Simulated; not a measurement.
## Ta23N24: single-point calculation (part 3 of 3)

Continued. System: Ta23N24 (defect cell, 47 atoms in the cell). Method: DFT PBE, scalar-relativistic, plane waves, PAW, spin-polarised; cutoff 420 eV, 2×2×2 k-mesh, Gaussian smearing of 0.05 eV, collinear spins. The structure derives from an entry of the Crystallography Open Database.

Output, continued:
```
  k-point 2 ↑: bands = ["-47.3991", "-47.3810", "-47.3715", "-47.3359", "-47.3346", "-47.2287", "-47.1977", "-47.0734", "-47.0638", "-47.0314", "-47.0185", "-46.9973", "-46.9270", "-46.8888", "-46.8547", "-46.8395", "-46.8221", "-46.8142", "-46.7580", "-46.7156", "-46.6518", "-46.6370", "-46.0558", "-14.6648", "-14.6004", "-14.5525", "-14.5366", "-14.4853", "-14.4547", "-14.4147", "-14.3983", "-14.3822", "-14.3303", "-14.3251", "-14.2786", "-14.2500", "-14.2220", "-14.1821", "-14.1788", "-14.1648",
      "-14.1525", "-14.1227", "-14.1074", "-14.0799", "-14.0729", "-14.0373", "-14.0191", "-14.0053", "-13.9618", "-13.9349", "-13.9096", "-13.8964", "-13.8499", "-13.8224", "-13.8127", "-13.7982", "-13.7782", "-13.7549", "-13.7394", "-13.7285", "-13.7004", "-13.6965", "-13.6765", "-13.6526", "-13.6185", "-13.5943", "-13.5732", "-13.5681", "-13.5389", "-13.5331", "-13.5181", "-13.4986", "-13.4693", "-13.4574", "-13.4273", "-13.3901", "-13.3679", "-13.3603", "-13.3052", "-13.2931",
      "-13.2853", "-13.2528", "-13.2230", "-13.1948", "-13.1586", "-13.1182", "-13.1038", "-13.0088", "-12.9350", "-12.9007", "-12.5783", "-12.5372", "3.5360", "3.7533", "4.1377", "4.4167", "4.6345", "4.8165", "4.8932", "4.9809", "5.0289", "5.1962", "5.2455", "5.3531", "5.4311", "5.5019", "5.6352", "5.7825", "5.8475", "5.9307", "6.0285", "6.1686", "6.3367", "6.3886", "6.4767", "6.6079", "12.1430", "12.3635", "12.5692", "12.7275",
      "12.7953", "12.9276", "12.9981", "13.1654", "13.2319", "13.2599", "13.4404", "13.5086", "13.6131", "13.6676", "13.7930", "13.8313", "13.9212", "13.9731", "14.0865", "14.1463", "14.1877", "14.2777", "14.3204", "14.3561", "14.4315", "14.5371", "14.6331", "14.7291", "14.7506", "14.8243", "14.9211", "15.0274", "15.0672", "15.1287", "15.1612", "15.2108", "15.3040", "15.3491", "15.4432", "15.4935", "15.5672", "15.6317", "15.7506", "15.7814",
      "15.8516", "15.9160", "16.0182", "16.0626", "16.2046", "16.2380", "16.3720", "16.5420", "16.6539", "16.7159", "16.7537", "16.8710", "16.8909", "16.9984", "17.0718", "17.1998", "17.2429", "17.3710", "17.4635", "17.5938", "17.6593", "17.7111", "17.7175", "17.8721", "17.9628", "18.1814", "18.3633", "18.4115", "18.6502", "18.7438", "18.8018", "18.9017", "19.1592", "19.3364", "19.4001", "19.5836", "19.6555", "19.6944", "19.8053", "19.9352",
      "19.9995", "20.0825", "20.1887", "20.3326", "20.6140", "20.7209", "20.9592", "21.1055", "21.1165", "21.2775", "21.3063", "21.3576", "21.7540", "21.7950", "21.9535", "22.0231", "22.0346", "22.1846", "22.3928", "22.4776", "22.7048", "22.8449", "22.8890", "22.9937", "23.1141", "23.2220", "23.2535", "23.3296", "23.4382", "23.4879", "23.5703", "23.6278", "23.7155", "23.8310", "23.9912", "24.0318", "24.1858", "24.2403", "24.2661", "24.3154",
      "24.4571", "24.5263", "24.5924", "24.6663", "24.7419", "24.7589", "24.8442", "24.9366", "24.9580", "25.0601", "25.1671", "25.2978", "25.3975", "25.4840", "25.5173", "25.5924", "25.6400", "25.7192"]
  k-point 7 ↓: bands = ["-47.3989", "-47.3809", "-47.3714", "-47.3360", "-47.3345", "-47.2292", "-47.1977", "-47.0730", "-47.0626", "-47.0318", "-47.0198", "-46.9980", "-46.9272", "-46.8887", "-46.8552", "-46.8388", "-46.8220", "-46.8141", "-46.7583", "-46.7158", "-46.6513", "-46.6368", "-46.0558", "-14.7317", "-14.6294", "-14.5524", "-14.5074", "-14.4690", "-14.4651", "-14.4156", "-14.3959", "-14.3515", "-14.3105", "-14.2981", "-14.2960", "-14.2845", "-14.2380", "-14.2047", "-14.1989", "-14.1575",
      "-14.1266", "-14.1050", "-14.0880", "-14.0600", "-14.0485", "-14.0106", "-13.9608", "-13.9471", "-13.9238", "-13.9217", "-13.9116", "-13.9019", "-13.8552", "-13.8421", "-13.8232", "-13.7986", "-13.7828", "-13.7713", "-13.7487", "-13.7393", "-13.7270", "-13.7204", "-13.6743", "-13.6676", "-13.6219", "-13.6195", "-13.6062", "-13.5607", "-13.5443", "-13.5310", "-13.5201", "-13.5084", "-13.4719", "-13.4603", "-13.4463", "-13.4157", "-13.4014", "-13.3260", "-13.3079", "-13.2868",
      "-13.2845", "-13.2507", "-13.2169", "-13.1716", "-13.1466", "-13.1435", "-13.0851", "-13.0125", "-12.9161", "-12.9139", "-12.5781", "-12.5334", "3.8350", "4.0155", "4.1496", "4.3293", "4.4019", "4.5584", "4.8593", "4.9321", "4.9521", "5.0948", "5.2550", "5.3600", "5.4544", "5.5121", "5.5725", "5.7530", "5.8222", "6.0254", "6.0493", "6.2361", "6.3069", "6.4485", "6.4769", "6.6935", "12.2541", "12.3102", "12.4191", "12.5878",
      "12.7718", "12.8572", "13.0751", "13.1611", "13.2232", "13.3755", "13.4895", "13.5388", "13.5946", "13.6798", "13.7364", "13.8441", "13.8721", "14.0959", "14.1277", "14.1857", "14.2385", "14.2777", "14.3685", "14.4611", "14.4845", "14.5817", "14.6336", "14.6731", "14.7331", "14.8630", "14.9489", "14.9856", "15.0113", "15.0460", "15.1832", "15.2282", "15.3231", "15.4112", "15.4300", "15.5179", "15.6214", "15.6676", "15.7054", "15.7511",
      "15.8047", "15.9752", "16.0642", "16.1362", "16.1737", "16.2672", "16.3735", "16.5527", "16.5620", "16.6423", "16.7272", "16.7881", "16.8218", "16.9982", "17.0096", "17.1087", "17.2121", "17.4075", "17.4464", "17.5134", "17.8017", "17.8643", "17.8820", "18.0877", "18.1380", "18.1565", "18.3030", "18.4677", "18.5084", "18.6842", "18.8947", "19.0276", "19.1064", "19.2329", "19.2797", "19.3544", "19.4951", "19.5937", "19.7470", "19.8318",
      "19.9326", "20.0785", "20.2321", "20.3231", "20.5713", "20.6585", "20.8257", "20.9395", "20.9994", "21.2650", "21.4430", "21.6022", "21.7676", "21.8013", "21.8305", "22.0803", "22.2362", "22.4515", "22.4799", "22.5785", "22.6063", "22.8885", "22.9081", "23.0252", "23.0892", "23.1762", "23.3024", "23.3756", "23.4375", "23.4924", "23.5671", "23.6700", "23.7241", "23.8063", "23.8443", "23.9932", "24.0352", "24.1823", "24.2379", "24.3247",
      "24.4046", "24.5342", "24.6307", "24.6989", "24.7523", "24.8592", "24.9210", "24.9768", "25.0559", "25.1326", "25.2075", "25.2475", "25.3263", "25.4298", "25.4839", "25.4893", "25.5712", "25.6343"]
--- Löwdin populations: 47 sites ---
  site symbol       q [e]    m [muB]
     0     Ta     12.2906    -0.0000
     1     Ta     12.1580    -0.0000
     2     Ta     12.4198    -0.0000
     3     Ta     12.1472    -0.0000
     4     Ta     12.2439    -0.0000
     5     Ta     12.2990    -0.0000
     6     Ta     12.1937    -0.0000
     7     Ta     12.4079    -0.0000
     8     Ta     12.0335    -0.0000
     9     Ta     12.3204    -0.0000
    10     Ta     12.2780    -0.0000
    11     Ta     12.2314    -0.0000
    12     Ta     12.2874    -0.0000
    13     Ta     12.0661    -0.0000
    14     Ta     12.4044    -0.0000
    15     Ta     12.5770    -0.0000
    16     Ta     12.0315    -0.0000
    17     Ta     12.3848    -0.0000
    18     Ta     12.0628    -0.0000
    19     Ta     12.1161    -0.0000
    20     Ta     12.3915    -0.0000
    21     Ta     12.2168     0.0000
    22     Ta     12.2821     0.0000
    23      N      5.6723    -0.0000
    24      N      5.6331     0.0000
    25      N      5.6575    -0.0000
    26      N      5.6850     0.0000
    27      N      5.6588     0.0000
    28      N      5.6327    -0.0000
    29      N      5.6700    -0.0000
    30      N      5.6056    -0.0000
    31      N      5.5982     0.0000
    32      N      5.6368    -0.0000
    33      N      5.6262    -0.0000
    34      N      5.6671    -0.0000
    35      N      5.6120     0.0000
    36      N      5.6363    -0.0000
    37      N      5.5997    -0.0000
    38      N      5.6129    -0.0000
    39      N      5.6244    -0.0000
    40      N      5.6230     0.0000
    41      N      5.6980    -0.0000
    42      N      5.6247     0.0000
    43      N      5.6276    -0.0000
    44      N      5.6274    -0.0000
    45      N      5.5736    -0.0000
    46      N      5.6435    -0.0000
  spilling = 0.004559 (of n_electrons = 419.000000)
--- Bader charges: 47 sites ---
  site symbol  charge [e]  shift [e]    m [muB]
     0     Ta      1.5970     0.0036     0.0000
     1     Ta      1.8334     0.0014     0.0000
     2     Ta      1.3545     0.0016     0.0000
     3     Ta      1.9249     0.0042     0.0000
     4     Ta      1.7542     0.0036     0.0000
     5     Ta      1.5983     0.0026     0.0000
     6     Ta      1.7190     0.0026     0.0000
     7     Ta      1.3153     0.0007     0.0000
     8     Ta      2.0192     0.0042     0.0000
     9     Ta      1.6092     0.0039     0.0000
    10     Ta      1.6705     0.0019     0.0000
    11     Ta      1.6303     0.0022     0.0000
    12     Ta      1.6171     0.0020     0.0000
    13     Ta      1.9077     0.0007     0.0000
    14     Ta      1.3679     0.0015     0.0000
    15     Ta      0.9576     0.0022     0.0000
    16     Ta      2.1969     0.0061     0.0000
    17     Ta      1.4000     0.0007     0.0000
    18     Ta      1.9829     0.0013     0.0000
    19     Ta      2.0522     0.0048     0.0000
    20     Ta      1.2607     0.0016     0.0000
    21     Ta      1.6027     0.0015     0.0000
    22     Ta      1.6804     0.0028     0.0000
    23      N     -1.5302     0.0021     0.0000
    24      N     -1.5963     0.0033     0.0000
    25      N     -1.5265     0.0012     0.0000
    26      N     -1.6603     0.0006     0.0000
    27      N     -1.6134     0.0009     0.0000
    28      N     -1.5046     0.0046     0.0000
    29      N     -1.6502     0.0009     0.0000
    30      N     -1.5780     0.0033     0.0000
    31      N     -1.5877     0.0031     0.0000
    32      N     -1.6016     0.0004     0.0000
    33      N     -1.6701     0.0018     0.0000
    34      N     -1.6499     0.0003     0.0000
    35      N     -1.5819     0.0036     0.0000
    36      N     -1.6532     0.0016     0.0000
    37      N     -1.5053     0.0037     0.0000
    38      N     -1.5400     0.0025     0.0000
    39      N     -1.7453     0.0020     0.0000
    40      N     -1.5282     0.0065     0.0000
    41      N     -1.6717     0.0004     0.0000
    42      N     -1.4571     0.0030     0.0000
    43      N     -1.5123     0.0053     0.0000
    44      N     -1.6953     0.0035     0.0000
    45      N     -1.4911     0.0049     0.0000
    46      N     -1.5018     0.0011     0.0000
  estimated error of the sums over rays = 9.8e-4 e
```

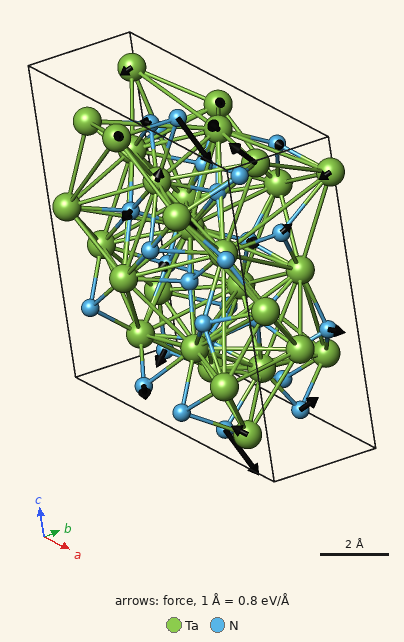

*Forces on the atoms as black arrows (ball-and-stick view of the cell of the calculation, seen slightly off an axis); the smallest are left out.*

The largest act on N47 (1.38 eV/Å); Ta22 (0.94 eV/Å); N25 (0.57 eV/Å); Ta20 (0.55 eV/Å), among others. Atoms are counted from 1 in the order of the input and aren't labelled in the picture. The geometry is not a stationary point of this energy.

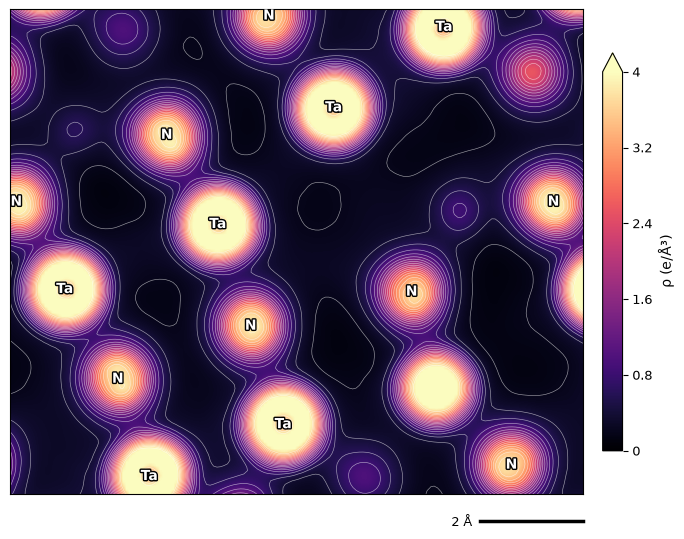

*Valence pseudo-density on the (11̄0) plane of the calculation cell.*

Ta–Ta (2.65 Å): ρ is about 0.43 e/Å³ halfway. Ta–N (1.93 Å): ρ is about 1.1 e/Å³ halfway. Ta–N (1.98 Å): the density is about 0.99 e/Å³ at the midpoint. Ta–N (2.02 Å): ρ at the midpoint is about 0.85 e/Å³. Ta–N (2.08 Å): ρ is about 0.74 e/Å³ halfway. Away from the nuclei the density in this plane falls to 0.11 e/Å³ at its lowest. The plotted fields are those of the smooth pseudo-waves, so they aren't physical inside the PAW spheres.

Key numbers:

| quantity | value |
| --- | --- |
| outcome | converged |
| electrons treated | 419 |
| free energy | −237677.1602 eV |
| Fermi energy | 21.259 eV |
| gap on the k-point mesh | none (metallic) |
| net moment of the cell | 0.00 μB |
| integrated absolute moment | 0.00 μB |
| largest force (length of the vector) | 1.379 eV/Å |
| hardware | 8 threads of Arm Neoverse V1, 24 GiB of memory available, shared host |
| wall time | 2.5 min (CPU time 20 min) |
| peak memory | 4.7 GiB |

Notes:

The program warns: starting moments were lost or changed. Spin–orbit coupling is left out, which matters for Ta.
